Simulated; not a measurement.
## Geometry relaxation, with input and output: Hf$_{6}$HO$_{13}$ (part 1 of 6)

- system: Hf$_{6}$HO$_{13}$ (slab, 40 atoms in the cell)
- method: DFT PBE+D3(BJ), scalar-relativistic, plane waves, PAW

The structure derives from an entry of the Crystallography Open Database. The run did not end well. The input holds or restrains some coordinates. It belongs to a series of runs on one base structure; here: 1 H2O2 a cell, donor, over a top O site.

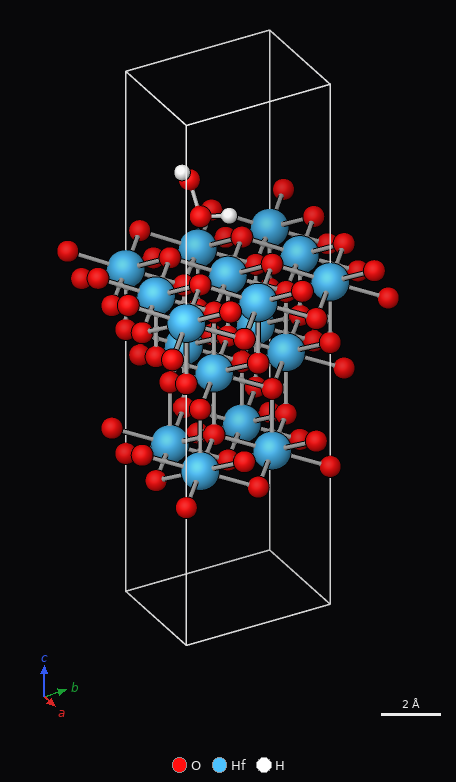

*The structure as given in the input (ball-and-stick view of the cell of the calculation, with the vacuum cut short, seen slightly off an axis; bonded neighbours outside the cell are drawn too). An atom can appear more than once, as a periodic image.*

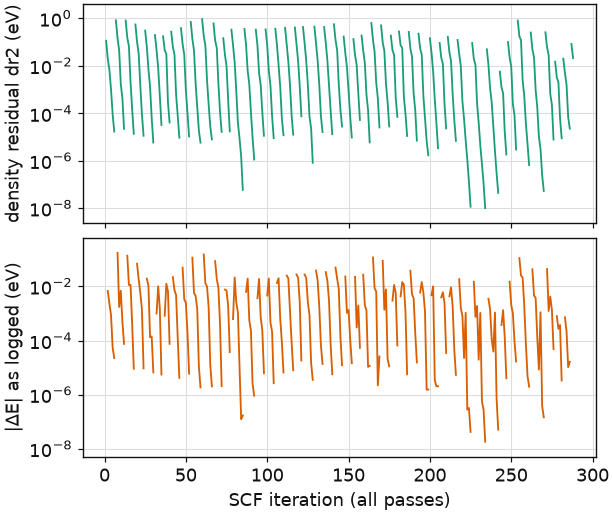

*Convergence of the self-consistent field: density residual dr2 and size of the energy change against the SCF iteration. Dotted lines part the SCF passes that the log prints in full.*

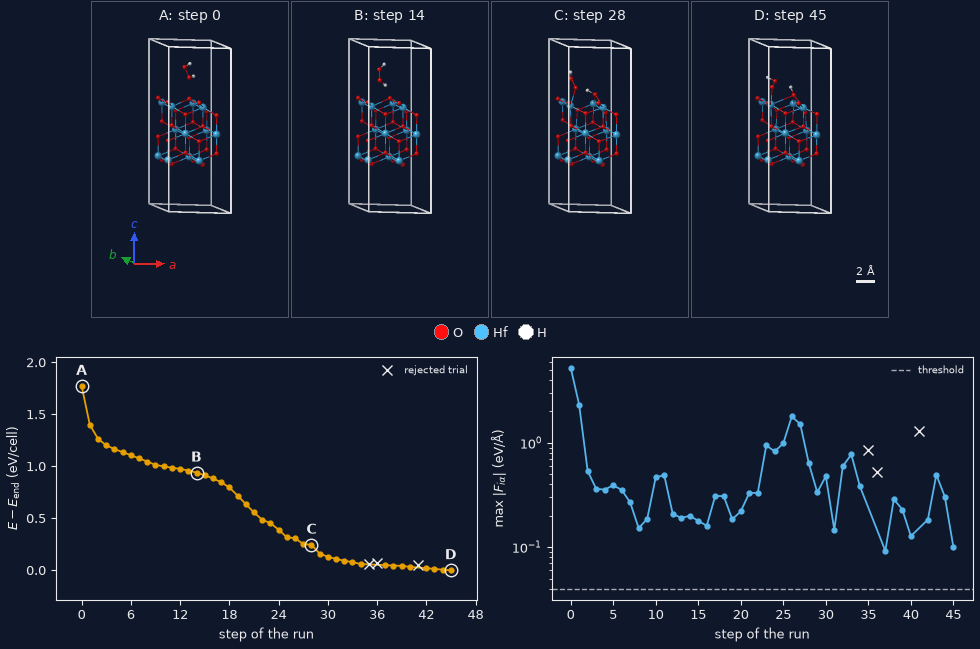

*Frames of the restrained relaxation (ball-and-stick view of the cell of the calculation, with the vacuum cut short (origin shifted), seen slightly off an axis) above the curves, on which the letters mark them (the first geometry is step 0 here and step 1 in the log).*

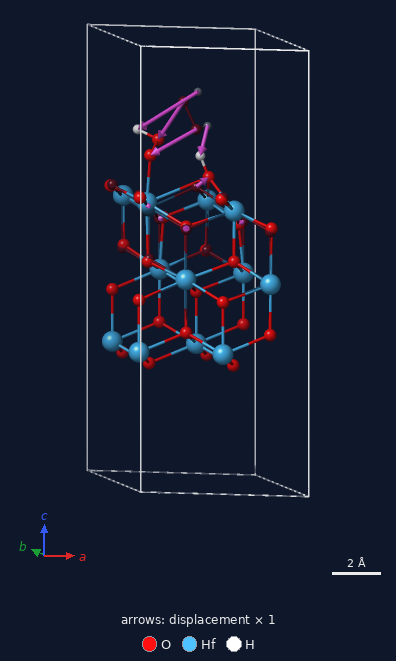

*Start (faint) and end (solid) with the displacements as pink arrows, at true length (ball-and-stick view of the cell of the calculation, with the vacuum cut short (origin shifted), seen slightly off an axis).*

The run was cut off at its time limit before the relaxation converged, so the last structure is only a point on the way. Over 45 geometry steps the energy falls by 1.773 eV per cell of the calculation. The largest force component left free by the constraints goes from 5.3 to 0.1 eV/Å. The line search rejected the trial steps at points 35, 36, 41 (counted from 0) and went back. H39 moves most: 3.42 Å. Largest moves by element: H 3.42 Å, O 2.33 Å, Hf 0.25 Å. The cell doesn't change. Among the contacts that change: Hf32–O38 3.825 → 2.045 Å, O36–H40 2.640 → 0.976 Å, O38–H40 0.991 → 2.317 Å, Hf32–O36 2.219 → 2.877 Å. New near contacts form: Hf32–O38 (3.83 → 2.05 Å), O36–H40 (2.64 → 0.98 Å). Near contacts open: O38–H40 (0.99 → 2.32 Å). Among the angles that change: Hf29–O36–Hf32 107.9° → 92.3°, Hf30–O36–Hf32 107.9° → 93.0°, Hf29–O28–Hf32 109.4° → 121.4°. (Atoms are counted from 1 in the order of the input.)

The input that produced these results follows, with the program's output.

## The input
```yaml
crystal:
  lattice:
    - [7.1741418983, 0.0, 0.0]
    - [-3.5870709491, 6.2129891342, 0.0]
    - [0.0, 0.0, 27.0035779138]
  atoms:
    - { symbol: O, position: [0.5, 0.5, 0.2962570377] }
    - { symbol: O, position: [0.5, 0.0, 0.2962570377] }
    - { symbol: O, position: [0.0, 0.5, 0.2962570377] }
    - { symbol: O, position: [0.0, 0.0, 0.2962570377] }
    - { symbol: Hf, position: [0.3333333333, 0.1666666667, 0.3233722516] }
    - { symbol: Hf, position: [0.3333333333, 0.6666666667, 0.3233722516] }
    - { symbol: Hf, position: [0.8333333333, 0.1666666667, 0.3233722516] }
    - { symbol: Hf, position: [0.8333333333, 0.6666666667, 0.3233722516] }
    - { symbol: O, position: [0.6666666667, 0.3333333333, 0.3504874655] }
    - { symbol: O, position: [0.6666666667, 0.8333333333, 0.3504874655] }
    - { symbol: O, position: [0.1666666667, 0.3333333333, 0.3504874655] }
    - { symbol: O, position: [0.1666666667, 0.8333333333, 0.3504874655] }
    - { symbol: O, position: [0.8333333333, 0.6666666667, 0.4047178933] }
    - { symbol: O, position: [0.8333333333, 0.1666666667, 0.4047178933] }
    - { symbol: O, position: [0.3333333333, 0.6666666667, 0.4047178933] }
    - { symbol: O, position: [0.3333333333, 0.1666666667, 0.4047178933] }
    - { symbol: Hf, position: [0.6666666667, 0.3333333333, 0.4315712517] }
    - { symbol: Hf, position: [0.6666666667, 0.8333333333, 0.4315712517] }
    - { symbol: Hf, position: [0.1666666667, 0.3333333333, 0.4315712517] }
    - { symbol: Hf, position: [0.1666666667, 0.8333333333, 0.4315712517] }
    - { symbol: O, position: [0.0, 0.5, 0.4591189791] }
    - { symbol: O, position: [0.0, 0.0, 0.4591189791] }
    - { symbol: O, position: [0.5, 0.5, 0.4591189791] }
    - { symbol: O, position: [0.5, 0.0, 0.4591189791] }
    - { symbol: O, position: [0.1666666667, 0.8333333333, 0.5114459323] }
    - { symbol: O, position: [0.1666666667, 0.3333333333, 0.5114459323] }
    - { symbol: O, position: [0.6666666667, 0.8333333333, 0.5114459323] }
    - { symbol: O, position: [0.6666666667, 0.3333333333, 0.5114459323] }
    - { symbol: Hf, position: [0.0, 0.5, 0.5386985521] }
    - { symbol: Hf, position: [0.0, 0.0, 0.5386985521] }
    - { symbol: Hf, position: [0.5, 0.5, 0.5386985521] }
    - { symbol: Hf, position: [0.5, 0.0, 0.5386985521] }
    - { symbol: O, position: [0.3333333333, 0.6666666667, 0.5681823971] }
    - { symbol: O, position: [0.3333333333, 0.1666666667, 0.5681823971] }
    - { symbol: O, position: [0.8333333333, 0.6666666667, 0.5681823971] }
    - { symbol: O, position: [0.8333333333, 0.1666666667, 0.5681823971] }
    - { symbol: O, position: [0.7444313059, 0.1284568891, 0.7020424364] }
    - { symbol: O, position: [0.8333333333, 0.1666666667, 0.657800151] }
    - { symbol: H, position: [0.8066221782, 0.0518968531, 0.7200696771] }
    - { symbol: H, position: [0.9489531331, 0.3196368599, 0.6588148313] }
basis:
  ecutwfc: 420
kpoints:
  mp_grid: { grid: [3, 3, 1] }
hamiltonian:
  xc: pbe
  dispersion: d3bj
scf:
  occupations: { method: gaussian, width: 0.05 }
output:
  forces: true
  eigenvalues: true
  write_density: true
  write_potential: true
  elf: true
  volumetric_format: npy
relax:
  adjacent_minimum: "off"
  f_tol: 0.04
  max_steps: 100
  constraints: [{ sites: [0, 1, 2, 3, 4, 5, 6, 7, 8, 9, 10, 11, 12, 13, 14, 15] }]
efield:
  axis: 3
  dipole_correction: true
  ramp_width: 0.04
```

Command:
```bash
dft run input.yaml --threads 4 --pin off --max-ram 10240MiB --backend cpu --events-out ev --progress --plain --runs-dir out
```

## Output
```
Engine: dft, aarch64-unknown-linux-gnu
Pseudopotentials: kind: paw
Pseudopotential: O, paw, valence charge 6, recommended cutoff 420 eV (normal), O.paw
Pseudopotential: Hf, paw, valence charge 26, recommended cutoff 420 eV (normal), Hf.paw
Pseudopotential: H, paw, valence charge 1, recommended cutoff 420 eV (normal), H.paw
Functional definition: PBE
  parameter kappa = 0.804
  parameter beta = 0.06672455060314922
  exchange = pbe_x(kappa = kappa, mu = beta*pi^2/3)
  correlation = pbe_c(beta = beta)
Crystal: 40 atoms, lattice volume = 1203.627 Å³
Basis set: ecut = 420 eV, 23389 PW (Γ), exchange–correlation on 96×96×384 points (8 copies of the dense FFT grid, shifted against one another)
Bands: 282, of which v1, the nominal top of the filled ones, is band 235 counted from 1 (234 counted from 0)
Symmetry: 1 space group operations
Space group: P1 (ITA 1), of the structure as read, at distance tolerance 1.1e-4 Å
k-points: 5 of 9 (time reversal used)
Non-local potential: O, projectors of the file, l = 0: 2, l = 1: 2, l = 2: 1
Non-local potential: Hf, projectors of the file, l = 0: 3, l = 1: 2, l = 2: 2, l = 3: 3
Non-local potential: H, projectors of the file, l = 0: 2, l = 1: 1
PAW form: soft (Blöchl's): semilocal exchange-correlation on the pseudo side does not see the compensation charge
PAW one-centre angular grid: O, 110 points (default); XC on 64 Gauss nodes
PAW one-centre angular grid: Hf, 590 points (default); XC on 64 Gauss nodes
PAW one-centre angular grid: H, 110 points (default); XC on 64 Gauss nodes
Initial density: superposition of atomic densities (neutral atoms: chi_scale 0, normalization atom), corrected by the library's trained network
Initial wavefunctions: pseudopotential atomic-orbital guess
Functional: x = pbe(κ = 0.804, μ = 0.2195149727645171), c = pbe(β = 0.06672455060314922)
SCF iter   1: F=—  HF=-203501.252638 eV  |F-HF|=—  |Δ(HF+E_count)|=         —  Δρ=3.15e-3  dr2=1.15e-1  ethr=1.77e-3  p=-0.042 e·Å  D=-6.26e-3 V/Å  ΔV_dip=0.17 eV  dr2_dipole=4.82e-4  V_vac-E_F(+/−)=4.27/4.10 eV  ⟨swp⟩=7.2  Hψ=5765  notcnv=0  defer=20
efield: sawtooth ramp at fractional position 0.9882 (placed from the atoms, in the widest stretch of the axis that holds none; the zero of the levels goes with the place), width 0.0400; the density the first Hamiltonian is built on has a dipole p = -0.042 e·Å; the dipole correction subtracts the counter field D = -6.26e-3 V/Å, which shifts the + side's vacuum level by +0.17 eV against the − side's; the planar-averaged density in the ramp window peaks in size at 3.2e-5 e/Å³
preconditioner: auto → Resta (q_TF=auto, 2.333 Å⁻¹)  ε∞=2.7  [insulator: Δε(μ)=3.813 eV  Ē_g=17.442 eV  σ=0.050 eV  W_gap=1.00  n_scr=266 (ndim 8)  ℏωp=22.6 eV  f_vac=0.620  D(μ)=0.00/eV (n_scr^D=0)  ε∞_Penn≈2.7  vacuum switching on, ρ_ref=2.2e-2 e/Å³]
SCF iter   2: F=—  HF=-203501.245848 eV  |F-HF|=—  |Δ(HF+E_count)|=   6.79e-3  Δρ=1.68e-3  dr2=2.00e-2  ethr=2.46e-5  p=-0.030 e·Å  D=-4.50e-3 V/Å  ΔV_dip=0.12 eV  dr2_dipole=1.72e-4  V_vac-E_F(+/−)=4.10/3.98 eV  ⟨swp⟩=3.0  Hψ=2791  notcnv=0  defer=185
SCF iter   3: F=—  HF=-203501.248175 eV  |F-HF|=—  |Δ(HF+E_count)|=   2.33e-3  Δρ=7.88e-4  dr2=6.89e-3  ethr=4.25e-6  p=-0.009 e·Å  D=-1.32e-3 V/Å  ΔV_dip=0.04 eV  dr2_dipole=9.65e-13  V_vac-E_F(+/−)=4.03/4.00 eV  ⟨swp⟩=2.0  Hψ=2153  notcnv=0  defer=185
SCF iter   4: F=—  HF=-203501.249052 eV  |F-HF|=—  |Δ(HF+E_count)|=   8.77e-4  Δρ=3.11e-4  dr2=1.03e-3  ethr=1.47e-6  p=0.005 e·Å  D=6.78e-4 V/Å  ΔV_dip=-0.02 eV  dr2_dipole=6.37e-10  V_vac-E_F(+/−)=3.97/3.99 eV  ⟨swp⟩=3.0  Hψ=2307  notcnv=0  defer=185
SCF iter   5: F=—  HF=-203501.249106 eV  |F-HF|=—  |Δ(HF+E_count)|=   5.44e-5  Δρ=9.71e-5  dr2=9.13e-5  ethr=2.19e-7  p=0.007 e·Å  D=1.04e-3 V/Å  ΔV_dip=-0.03 eV  dr2_dipole=4.05e-8  V_vac-E_F(+/−)=3.95/3.98 eV  ⟨swp⟩=3.0  Hψ=2261  notcnv=0  defer=185
SCF iter   6: F=-203501.249133 eV  HF=-203501.249129 eV  |F-HF|=4.58e-6  |Δ(HF+E_count)|=   2.26e-5  Δρ=4.22e-5  dr2=1.70e-5  ethr=8.51e-9  p=0.006 e·Å  D=9.70e-4 V/Å  ΔV_dip=-0.03 eV  dr2_dipole=1.61e-8  V_vac-E_F(+/−)=3.95/3.98 eV  ⟨swp⟩=23.2  Hψ=17536  notcnv=0
SCF 1 converged in 6 iterations: F = -203501.249133 eV  dr2 = 1.70e-5
  greatest PAW one-centre occupation: 0.999 electrons in one spin orbital (limit 2), on the Hf atom at site 19 (counted from 0), in its partial waves of l = 3
relax step   1: F+E_penalty+E_count = -203501.24913330 eV  Δ(F+E_penalty+E_count) = +0.000e0 eV  max|allowed force component| = 5.277e0 eV/Å  Δτ_max = 0.0000 Å  (6 SCF iters, dr2 threshold 4.00e-5 eV, accepted)
Initial density: handed on by an earlier stage of this run
Initial wavefunctions: those handed on with the density
iter 1 solved again at ethr=1.75e-4 eV; its pass at ethr=3.10e-3 eV (dr2=8.21e-1 eV) is discarded
SCF iter   1: F=—  HF=-203501.803424 eV  |F-HF|=—  |Δ(HF+E_count)|=         —  Δρ=1.59e-2  dr2=8.36e-1  ethr=1.75e-4  p=0.006 e·Å  D=9.70e-4 V/Å  ΔV_dip=-0.03 eV  dr2_dipole=4.09e-4  V_vac-E_F(+/−)=4.14/4.17 eV  ⟨swp⟩=2.0  Hψ=5307  notcnv=0  defer=171
efield: sawtooth ramp at fractional position 0.9882 (handed on by an earlier solve), width 0.0400; the density the first Hamiltonian is built on has a dipole p = 0.006 e·Å; the dipole correction subtracts the counter field D = 9.70e-4 V/Å, which shifts the + side's vacuum level by -0.03 eV against the − side's; the planar-averaged density in the ramp window peaks in size at 2.7e-6 e/Å³
preconditioner: auto → Resta (q_TF=auto, 2.333 Å⁻¹)  ε∞=2.7  [insulator: Δε(μ)=3.999 eV  Ē_g=17.423 eV  σ=0.050 eV  W_gap=1.00  n_scr=266 (ndim 8)  ℏωp=22.6 eV  f_vac=0.621  D(μ)=0.00/eV (n_scr^D=0)  ε∞_Penn≈2.7  vacuum switching on, ρ_ref=2.2e-2 e/Å³]
SCF iter   2: F=—  HF=-203501.630752 eV  |F-HF|=—  |Δ(HF+E_count)|=   1.73e-1  Δρ=7.11e-3  dr2=1.48e-1  ethr=1.75e-4  p=-0.031 e·Å  D=-4.73e-3 V/Å  ΔV_dip=0.13 eV  dr2_dipole=5.22e-6  V_vac-E_F(+/−)=4.27/4.14 eV  ⟨swp⟩=3.0  Hψ=2521  notcnv=0  defer=171
SCF iter   3: F=—  HF=-203501.629014 eV  |F-HF|=—  |Δ(HF+E_count)|=   1.74e-3  Δρ=2.64e-3  dr2=4.56e-2  ethr=3.16e-5  p=-0.043 e·Å  D=-6.44e-3 V/Å  ΔV_dip=0.17 eV  dr2_dipole=1.27e-4  V_vac-E_F(+/−)=4.30/4.13 eV  ⟨swp⟩=3.0  Hψ=2538  notcnv=0  defer=171
SCF iter   4: F=—  HF=-203501.622146 eV  |F-HF|=—  |Δ(HF+E_count)|=   6.87e-3  Δρ=6.96e-4  dr2=1.72e-3  ethr=9.70e-6  p=-0.024 e·Å  D=-3.55e-3 V/Å  ΔV_dip=0.10 eV  dr2_dipole=8.18e-7  V_vac-E_F(+/−)=4.24/4.15 eV  ⟨swp⟩=3.0  Hψ=2730  notcnv=0  defer=184
SCF iter   5: F=—  HF=-203501.622640 eV  |F-HF|=—  |Δ(HF+E_count)|=   4.94e-4  Δρ=2.04e-4  dr2=4.31e-4  ethr=3.66e-7  p=-0.017 e·Å  D=-2.59e-3 V/Å  ΔV_dip=0.07 eV  dr2_dipole=6.17e-6  V_vac-E_F(+/−)=4.21/4.14 eV  ⟨swp⟩=3.0  Hψ=2928  notcnv=0  defer=185
SCF iter   6: F=-203501.622558 eV  HF=-203501.622564 eV  |F-HF|=6.03e-6  |Δ(HF+E_count)|=   7.55e-5  Δρ=5.52e-5  dr2=2.23e-5  ethr=2.13e-8  p=-0.015 e·Å  D=-2.27e-3 V/Å  ΔV_dip=0.06 eV  dr2_dipole=8.89e-8  V_vac-E_F(+/−)=4.21/4.15 eV  ⟨swp⟩=23.6  Hψ=17331  notcnv=0
SCF 2 converged in 6 iterations: F = -203501.622558 eV  dr2 = 2.23e-5
[... from here on the iterations of each SCF are left out, up to the last one ...]
relax step   2: F+E_penalty+E_count = -203501.62255810 eV  Δ(F+E_penalty+E_count) = -3.734e-1 eV  max|allowed force component| = 2.316e0 eV/Å  Δτ_max = 0.1945 Å  (6 SCF iters, dr2 threshold 1.00e-4 eV, accepted)
[... from here on the SCF iterations and repeated set-up lines of each step are left out, up to the last step ...]
SCF 3 converged in 6 iterations: F = -203501.757913 eV  dr2 = 1.39e-5
relax step   3: F+E_penalty+E_count = -203501.75791315 eV  Δ(F+E_penalty+E_count) = -1.354e-1 eV  max|allowed force component| = 5.373e-1 eV/Å  Δτ_max = 0.1975 Å  (6 SCF iters, dr2 threshold 1.00e-4 eV, accepted)
SCF 4 converged in 6 iterations: F = -203501.819669 eV  dr2 = 1.14e-5
relax step   4: F+E_penalty+E_count = -203501.81966917 eV  Δ(F+E_penalty+E_count) = -6.176e-2 eV  max|allowed force component| = 3.629e-1 eV/Å  Δτ_max = 0.2000 Å  (6 SCF iters, dr2 threshold 1.80e-5 eV, accepted)
SCF 5 converged in 6 iterations: F = -203501.856968 eV  dr2 = 5.88e-6
relax step   5: F+E_penalty+E_count = -203501.85696767 eV  Δ(F+E_penalty+E_count) = -3.730e-2 eV  max|allowed force component| = 3.563e-1 eV/Å  Δτ_max = 0.1958 Å  (6 SCF iters, dr2 threshold 8.23e-6 eV, accepted)
SCF 6 converged in 5 iterations: F = -203501.885560 eV  dr2 = 3.25e-5
relax step   6: F+E_penalty+E_count = -203501.88555998 eV  Δ(F+E_penalty+E_count) = -2.859e-2 eV  max|allowed force component| = 3.923e-1 eV/Å  Δτ_max = 0.1960 Å  (5 SCF iters, dr2 threshold 5.79e-5 eV, accepted)
SCF 7 converged in 5 iterations: F = -203501.914807 eV  dr2 = 4.15e-5
relax step   7: F+E_penalty+E_count = -203501.91480748 eV  Δ(F+E_penalty+E_count) = -2.925e-2 eV  max|allowed force component| = 3.539e-1 eV/Å  Δτ_max = 0.1949 Å  (5 SCF iters, dr2 threshold 1.00e-4 eV, accepted)
SCF 8 converged in 6 iterations: F = -203501.945763 eV  dr2 = 9.47e-6
relax step   8: F+E_penalty+E_count = -203501.94576263 eV  Δ(F+E_penalty+E_count) = -3.096e-2 eV  max|allowed force component| = 2.681e-1 eV/Å  Δτ_max = 0.1954 Å  (6 SCF iters, dr2 threshold 1.00e-4 eV, accepted)
SCF 9 converged in 6 iterations: F = -203501.976216 eV  dr2 = 1.06e-5
relax step   9: F+E_penalty+E_count = -203501.97621647 eV  Δ(F+E_penalty+E_count) = -3.045e-2 eV  max|allowed force component| = 1.522e-1 eV/Å  Δτ_max = 0.1954 Å  (6 SCF iters, dr2 threshold 4.13e-5 eV, accepted)
SCF 10 converged in 7 iterations: F = -203502.008503 eV  dr2 = 5.82e-6
```

Timing: the PBE+D3(BJ) relaxation behind this (40 atoms in its input) was stopped at its time limit after 82 min of wall time on 4 threads of Arm Neoverse V1, with a peak memory of 6.1 GiB. The host was shared, so the time is rough. The program was a development build.
